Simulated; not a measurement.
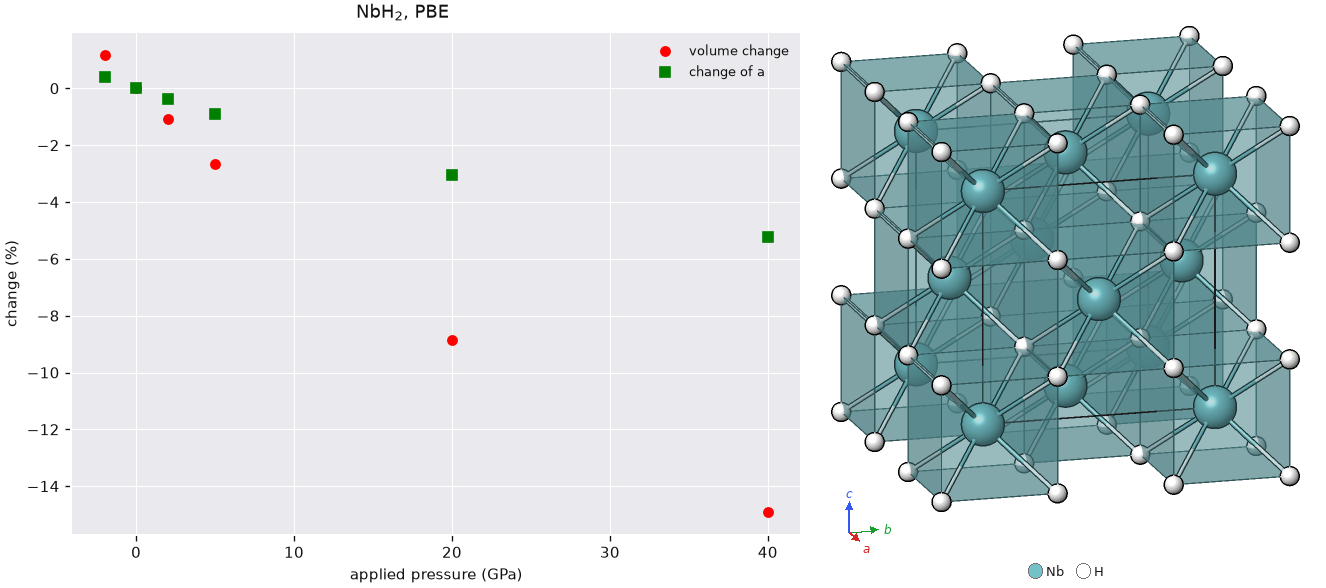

The plot gives the computed volume change and change of a against applied pressure for NbH₂, space group Fm-3m (No. 225). The conventional cell is drawn beside the plot.

Cell as given: a = 3.224 Å, b = 3.224 Å, c = 3.224 Å, α = 60.00°, β = 60.00°, γ = 60.00°; 3 atoms.

Calculation: volume, enthalpy and cell of a crystal along a series of hydrostatic pressures at zero temperature, keeping its symmetry; changes are against the given cell; the k mesh follows the cell and the gap; plane waves with PAW datasets, Γ-centred k mesh. Level: PBE, no spin polarisation.

- wave cutoff: 420 eV
- occupations: Gaussian
- k mesh at zero pressure: 16×16×16
- smearing width at zero pressure: 0.1 eV

The change of b equals the change of a; the change of c equals the change of a.

The point at applied pressure 10 GPa is left out of the plot. What does the calculation give there?

```tsv
applied pressure (GPa)	volume change (%)	change of a (%)
10	-4.93	-1.67
```

Run times: 7 timed runs behind this (inputs of 3 atoms) needed 3.1 to 13 s of wall time each (median 11 s), on 1 to 4 threads of Arm Neoverse V1 (where recorded). For example: PBE cell relaxation, 3.1 s on 4 threads. Some hosts were shared, and the program was a development build.
